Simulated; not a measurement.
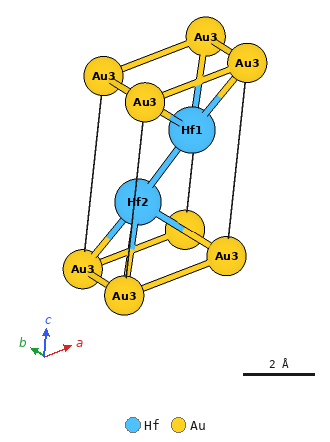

The input geometry of the first run (ball-and-stick view of the cell of the calculation, seen slightly off an axis; atoms are numbered from 1 in the order of the input). Near neighbours in the crystal (not all of them lie inside the picture): Hf has 4 Au at 2.98 Å and 8 Hf at 3.08 to 3.25 Å; Au has 4 Au at 3.25 Å and 8 Hf at 2.98 Å.

**Hf$_{2}$Au: a changed input and its effect**

System: Hf$_{2}$Au (I4/mmm, 3 atoms in the cell).
Method of the first run: DFT, PBE, plane waves, PAW, spin-orbit coupling, Ueff = 1 eV on Au d.

The structure derives from an entry of the Crystallography Open Database. Text and figures count atoms from 1; the logs count them from 0 in places.

### Input file, the first run
```yaml
crystal:
  lattice:
    - [3.2519468168, 0.0, 0.0]
    - [0.0, 3.2519468168, 0.0]
    - [1.6259734084, -1.6259734084, 5.8594237619]
  atoms:
    - { symbol: Hf, position: [0.6623822736, 0.3376177264, 0.6752354529] }
    - { symbol: Hf, position: [0.3376177264, 0.6623822736, 0.3247645471] }
    - { symbol: Au, position: [0.0, 0.0, 0.0] }
basis:
  ecutwfc: 420
kpoints:
  mp_grid: { grid: [11, 11, 6] }
hamiltonian:
  xc: pbe
  hubbard: { sites: [{ species: Au, l: d, u_eff: 1.0 }], double_counting: fll }
scf:
  occupations: { method: gaussian, width: 0.1 }
output:
  forces: true
  eigenvalues: true
  stress: true
magnetization:
  noncollinear: true
  spin_orbit: true
```

Launched with:
```bash
dft run input.yaml --threads 2 --pin off --max-ram 5632MiB --backend cpu --events-out ev --progress --plain --runs-dir out
```

Hardware: 2 threads of Arm Neoverse V1, 24 GiB of memory available, shared host.

### Output, shortened to warnings, some set-up lines, iterations and results (the first run)
```
Warning: crystal.symmetry: narrowed to the stabiliser of the k-point mesh — unitary ops 16 → 4, anti-unitary 16 → 4; excluded 24 operations that carry a point of the 11×11×6 mesh (shift [0, 0, 0]) off the mesh (the run samples exactly the mesh kpoints.mp_grid names, as under crystal.symmetry.detect: false, and its converged state has the mesh's symmetry, not the crystal's; ε∞, the Born charges …
Basis set: ecut = 420 eV, 1215 PW (Γ), exchange–correlation on 48×48×90 points (8 copies of the dense FFT grid, shifted against one another)
Symmetry: 4 space group operations + 4 with time reversal
k-points: 204 of 726
Initial density: superposition of atomic densities (chi_scale 0.1, normalization cell, long waves kept (reshape's long-wave potential 0.08 eV rms))
[...]
SCF iter   1: F=—  HF=-44719.412453 eV  |F-HF|=—  |Δ(HF+E_count)|=         —  Δρ=5.51e-1  dr2=6.28e2  dr2_m=0.00e0 (ungated)  ethr=3.10e-3  |M|=0.00e0 ∫|m|=0.00e0 μB  …
SCF iter   2: F=—  HF=-44671.947848 eV  |F-HF|=—  |Δ(HF+E_count)|=    4.75e1  Δρ=9.27e-2  dr2=3.07e1  dr2_m=0.00e0 (ungated)  ethr=3.10e-3  |M|=0.00e0 ∫|m|=0.00e0 μB  …
SCF iter   3: F=—  HF=-44669.716839 eV  |F-HF|=—  |Δ(HF+E_count)|=    2.23e0  Δρ=5.77e-2  dr2=1.19e1  dr2_m=0.00e0 (ungated)  ethr=3.10e-3  |M|=0.00e0 ∫|m|=0.00e0 μB  …
SCF iter   4: F=—  HF=-44668.419676 eV  |F-HF|=—  |Δ(HF+E_count)|=    1.30e0  Δρ=2.65e-2  dr2=2.04e0  dr2_m=0.00e0 (ungated)  ethr=3.10e-3  |M|=0.00e0 ∫|m|=0.00e0 μB  …
SCF iter   5: F=—  HF=-44667.948085 eV  |F-HF|=—  |Δ(HF+E_count)|=   4.72e-1  Δρ=1.27e-2  dr2=1.20e-1  dr2_m=0.00e0 (ungated)  ethr=2.87e-3  |M|=0.00e0 ∫|m|=0.00e0 μB  …
SCF iter   6: F=—  HF=-44667.937046 eV  |F-HF|=—  |Δ(HF+E_count)|=   1.10e-2  Δρ=4.31e-3  dr2=5.81e-2  dr2_m=0.00e0 (ungated)  ethr=1.69e-4  |M|=0.00e0 ∫|m|=0.00e0 μB  …
SCF iter   7: F=—  HF=-44667.926550 eV  |F-HF|=—  |Δ(HF+E_count)|=   1.05e-2  Δρ=2.24e-3  dr2=8.46e-3  dr2_m=0.00e0 (ungated)  ethr=8.19e-5  |M|=0.00e0 ∫|m|=0.00e0 μB  …
SCF iter   8: F=—  HF=-44667.925686 eV  |F-HF|=—  |Δ(HF+E_count)|=   8.64e-4  Δρ=7.87e-4  dr2=1.21e-3  dr2_m=0.00e0 (ungated)  ethr=1.19e-5  |M|=0.00e0 ∫|m|=0.00e0 μB  …
SCF iter   9: F=—  HF=-44667.925484 eV  |F-HF|=—  |Δ(HF+E_count)|=   2.03e-4  Δρ=3.27e-4  dr2=1.77e-4  dr2_m=0.00e0 (ungated)  ethr=1.70e-6  |M|=0.00e0 ∫|m|=0.00e0 μB  …
SCF iter  10: F=—  HF=-44667.925444 eV  |F-HF|=—  |Δ(HF+E_count)|=   3.96e-5  Δρ=6.43e-5  dr2=4.87e-6  dr2_m=0.00e0 (ungated)  ethr=2.49e-7  |M|=0.00e0 ∫|m|=0.00e0 μB  …
SCF iter  11: F=—  HF=-44667.925444 eV  |F-HF|=—  |Δ(HF+E_count)|=   2.93e-7  Δρ=1.60e-5  dr2=1.98e-7  dr2_m=0.00e0 (ungated)  ethr=6.85e-9  |M|=0.00e0 ∫|m|=0.00e0 μB  …
SCF iter  12: F=-44667.925444 eV  HF=-44667.925444 eV  |F-HF|=9.23e-9  |Δ(HF+E_count)|=   2.22e-8  Δρ=4.00e-6  dr2=1.28e-8  dr2_m=0.00e0 (ungated)  ethr=1.41e-10  |M|=0.00e0 …
SCF 1 converged in 12 iterations: F = -44667.925444 eV  dr2 = 1.28e-8
SCF converged after 12 iterations
Magnetization: |M| = 0.0000 μB,  M = (+0.0000, +0.0000, +0.0000) μB
Absolute magnetization: 0.0000 μB (∫|m|)
  site 0: m = (+0.0000, +0.0000, +0.0000) μB, |m| = 0.0000 μB  (R = 1.23 Å)
  site 1: m = (+0.0000, +0.0000, +0.0000) μB, |m| = 0.0000 μB  (R = 1.23 Å)
  site 2: m = (+0.0000, +0.0000, +0.0000) μB, |m| = 0.0000 μB  (R = 1.23 Å)
Free energy (F): -44667.925444 eV
Harris-Foulkes:  -44667.925444 eV  (|F-HF|=9.23e-9)
Internal energy: -44667.919907 eV  (E = F + TS)
E sigma→0 (E₀):  -44667.922676 eV
Entropy (-TS):   -0.005536 eV (-1.845 meV/atom)
Fermi energy:    20.096816 eV
--- Per-component energies (eV) ---
  E_band       = -161.908294
  E_kinetic    = 1450.041616
  E_local      = -11882.892575  (includes V_loc(G=0)·N_el)
  E_nonlocal   = -2434.050391
  E_hartree    = 5512.333680
  E_xc         = -828.387087
  E_vxc        = -808.594613  (∫ρ·V_xc dr)
  E_hubbard    = 0.217245  (on-site DFT+U / exact-exchange correction)
  E_vhub       = -4.336316  (the Hubbard potential's part of the band-sum identity)
  E_paw        = -23624.760586  (= ΣΔE_a)
  E_vpaw       = 2493.253069  (= ΣTr[D̂ρ^β])
  E_aug_tail   = 0.001269  (compensation charges beyond the density's cutoff)
  E_ewald      = -12860.423079
  E_smearing   = -0.005536  (= −TS)
  E_closure    = -0.000000  (closes the sum)
  Σ components = -44667.925444   (vs F -44667.925444, Δ=0.00e0)
--- Hubbard shell moments (per corrected site; Tr N, ν in electrons; μ in μ_B) ---
  shell 0: Tr N=9.5416  μ_S=(+0.0000, -0.0000, +0.0000)  μ_L=(-0.0000, -0.0000, +0.0000)  μ=(-0.0000, -0.0000, +0.0000)  ν=0.0303 along (+0.002, -0.002, +1.000)
--- Forces (eV/Å), atoms counted from 1 ---
  atom   1  Hf    -0.00306806     0.00306806     0.00026670
  atom   2  Hf     0.00306806    -0.00306806    -0.00026670
  atom   3  Au    -0.00000000     0.00000000     0.00000000
  max |Σ_I F_I| component: 8.67e-19 eV/Å
--- Stress (GPa, compression-positive) ---
       -0.370157      -0.007020      -0.004940
       -0.007020      -0.370157       0.004940
       -0.004940       0.004940       0.029942
  P = ⅓ Tr σ = -0.2368 GPa (-2.368 kbar)
Occupation matrices written to [file]
```

The input of the second run differs as follows (lines with − go, lines with + come):
```diff
-  hubbard: { sites: [{ species: Au, l: d, u_eff: 1.0 }], double_counting: fll }
+  write_density: true
+  write_potential: true
+  elf: true
+  volumetric_format: npy
```

Predict how the results change.

The total energies belong to different models, so their difference says nothing on which is more stable or more accurate. The pressure goes from −0.24 to −0.69 GPa. The largest force goes from 0.004 to 0.077 eV/Å. The number of SCF iterations is the same. On the same kind of shared host the second run took about 0.7 times as long.

### Output, shortened to warnings, some set-up lines, iterations and results (the second run)
```
Warning: crystal.symmetry: narrowed to the stabiliser of the k-point mesh — unitary ops 16 → 4, anti-unitary 16 → 4; excluded 24 operations that carry a point of the 11×11×6 mesh (shift [0, 0, 0]) off the mesh (the run samples exactly the mesh kpoints.mp_grid names, as under crystal.symmetry.detect: false, and its converged state has the mesh's symmetry, not the crystal's; ε∞, the Born charges …
Basis set: ecut = 420 eV, 1215 PW (Γ), exchange–correlation on 48×48×90 points (8 copies of the dense FFT grid, shifted against one another)
Symmetry: 4 space group operations + 4 with time reversal
k-points: 204 of 726
Initial density: superposition of atomic densities (chi_scale 0.1, normalization cell, long waves kept (reshape's long-wave potential 0.08 eV rms))
[...]
SCF iter   1: F=—  HF=-44723.704525 eV  |F-HF|=—  |Δ(HF+E_count)|=         —  Δρ=5.63e-1  dr2=6.57e2  dr2_m=0.00e0 (ungated)  ethr=3.10e-3  |M|=0.00e0 ∫|m|=0.00e0 μB  …
SCF iter   2: F=—  HF=-44672.308798 eV  |F-HF|=—  |Δ(HF+E_count)|=    5.14e1  Δρ=9.29e-2  dr2=3.07e1  dr2_m=0.00e0 (ungated)  ethr=3.10e-3  |M|=0.00e0 ∫|m|=0.00e0 μB  …
SCF iter   3: F=—  HF=-44670.007091 eV  |F-HF|=—  |Δ(HF+E_count)|=    2.30e0  Δρ=5.76e-2  dr2=1.17e1  dr2_m=0.00e0 (ungated)  ethr=3.10e-3  |M|=0.00e0 ∫|m|=0.00e0 μB  …
SCF iter   4: F=—  HF=-44668.677201 eV  |F-HF|=—  |Δ(HF+E_count)|=    1.33e0  Δρ=2.70e-2  dr2=2.27e0  dr2_m=0.00e0 (ungated)  ethr=3.10e-3  |M|=0.00e0 ∫|m|=0.00e0 μB  …
SCF iter   5: F=—  HF=-44668.170920 eV  |F-HF|=—  |Δ(HF+E_count)|=   5.06e-1  Δρ=1.29e-2  dr2=1.13e-1  dr2_m=0.00e0 (ungated)  ethr=3.10e-3  |M|=0.00e0 ∫|m|=0.00e0 μB  …
SCF iter   6: F=—  HF=-44668.162164 eV  |F-HF|=—  |Δ(HF+E_count)|=   8.76e-3  Δρ=4.33e-3  dr2=5.88e-2  dr2_m=0.00e0 (ungated)  ethr=1.59e-4  |M|=0.00e0 ∫|m|=0.00e0 μB  …
SCF iter   7: F=—  HF=-44668.151239 eV  |F-HF|=—  |Δ(HF+E_count)|=   1.09e-2  Δρ=2.09e-3  dr2=6.95e-3  dr2_m=0.00e0 (ungated)  ethr=8.28e-5  |M|=0.00e0 ∫|m|=0.00e0 μB  …
SCF iter   8: F=—  HF=-44668.150414 eV  |F-HF|=—  |Δ(HF+E_count)|=   8.25e-4  Δρ=7.30e-4  dr2=1.06e-3  dr2_m=0.00e0 (ungated)  ethr=9.78e-6  |M|=0.00e0 ∫|m|=0.00e0 μB  …
SCF iter   9: F=—  HF=-44668.150246 eV  |F-HF|=—  |Δ(HF+E_count)|=   1.67e-4  Δρ=3.04e-4  dr2=1.36e-4  dr2_m=0.00e0 (ungated)  ethr=1.49e-6  |M|=0.00e0 ∫|m|=0.00e0 μB  …
SCF iter  10: F=—  HF=-44668.150214 eV  |F-HF|=—  |Δ(HF+E_count)|=   3.27e-5  Δρ=5.42e-5  dr2=2.91e-6  dr2_m=0.00e0 (ungated)  ethr=1.92e-7  |M|=0.00e0 ∫|m|=0.00e0 μB  …
SCF iter  11: F=—  HF=-44668.150213 eV  |F-HF|=—  |Δ(HF+E_count)|=   5.78e-7  Δρ=1.52e-5  dr2=2.02e-7  dr2_m=0.00e0 (ungated)  ethr=4.10e-9  |M|=0.00e0 ∫|m|=0.00e0 μB  …
SCF iter  12: F=-44668.150213 eV  HF=-44668.150213 eV  |F-HF|=6.18e-9  |Δ(HF+E_count)|=   3.05e-8  Δρ=3.54e-6  dr2=9.85e-9  dr2_m=0.00e0 (ungated)  ethr=1.41e-10  |M|=0.00e0 …
SCF 1 converged in 12 iterations: F = -44668.150213 eV  dr2 = 9.85e-9
SCF converged after 12 iterations
Magnetization: |M| = 0.0000 μB,  M = (+0.0000, +0.0000, +0.0000) μB
Absolute magnetization: 0.0000 μB (∫|m|)
  site 0: m = (+0.0000, +0.0000, +0.0000) μB, |m| = 0.0000 μB  (R = 1.23 Å)
  site 1: m = (+0.0000, +0.0000, +0.0000) μB, |m| = 0.0000 μB  (R = 1.23 Å)
  site 2: m = (+0.0000, +0.0000, +0.0000) μB, |m| = 0.0000 μB  (R = 1.23 Å)
Free energy (F): -44668.150213 eV
Harris-Foulkes:  -44668.150213 eV  (|F-HF|=6.18e-9)
Internal energy: -44668.144865 eV  (E = F + TS)
E sigma→0 (E₀):  -44668.147539 eV
Entropy (-TS):   -0.005348 eV (-1.783 meV/atom)
Fermi energy:    20.112205 eV
--- Per-component energies (eV) ---
  E_band       = -158.742441
  E_kinetic    = 1449.428853
  E_local      = -11881.053673  (includes V_loc(G=0)·N_el)
  E_nonlocal   = -2434.319910
  E_hartree    = 5511.075399
  E_xc         = -828.333196
  E_vxc        = -808.529623  (∫ρ·V_xc dr)
  E_paw        = -23624.520527  (= ΣΔE_a)
  E_vpaw       = 2493.577342  (= ΣTr[D̂ρ^β])
  E_aug_tail   = 0.001268  (compensation charges beyond the density's cutoff)
  E_ewald      = -12860.423079
  E_smearing   = -0.005348  (= −TS)
  E_closure    = -0.000000  (closes the sum)
  Σ components = -44668.150213   (vs F -44668.150213, Δ=0.00e0)
--- Forces (eV/Å), atoms counted from 1 ---
  atom   1  Hf    -0.00259053     0.00259053     0.07689903
  atom   2  Hf     0.00259053    -0.00259053    -0.07689903
  atom   3  Au    -0.00000000    -0.00000000     0.00000000
  max |Σ_I F_I| component: 4.34e-19 eV/Å
--- Stress (GPa, compression-positive) ---
       -0.744776      -0.001186      -0.006302
       -0.001186      -0.744776       0.006302
       -0.006302       0.006302      -0.576672
  P = ⅓ Tr σ = -0.6887 GPa (-6.887 kbar)
```

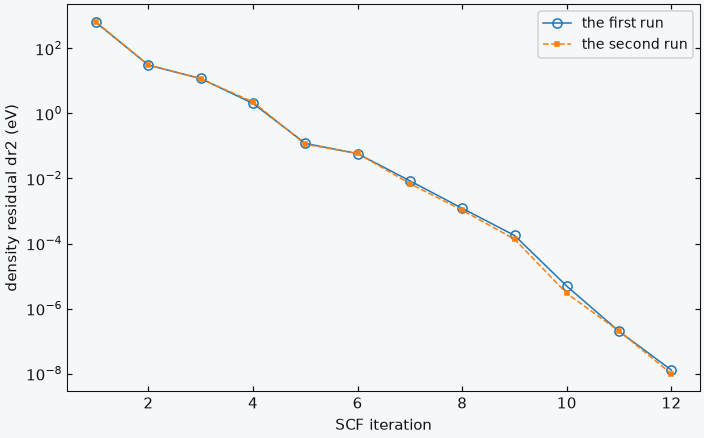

Convergence of the two runs: density residual dr2 against the SCF iteration. The first run takes 12 iterations in all, and the second run takes 12.

### The two runs side by side

```csv
quantity,the first run,the second run
outcome,converged,converged
free energy per atom (eV),−14889.3085,−14889.3834
"energy per atom, smearing taken to zero (eV)",−14889.3076,−14889.3825
gap on the mesh (eV),0.00,0.00
net moment of the cell (μB),0.00,0.00
absolute moment of the cell (μB),0.00,0.00
pressure (GPa),−0.24,−0.69
largest force (eV/Å),0.004,0.077
SCF iterations,12,12
irreducible k-points,204,204
plane waves at Γ,1215,1215
wall time (shared host),5 min,3.5 min
```

For both runs: Warnings: the k-point mesh lowers the symmetry that the run can use.
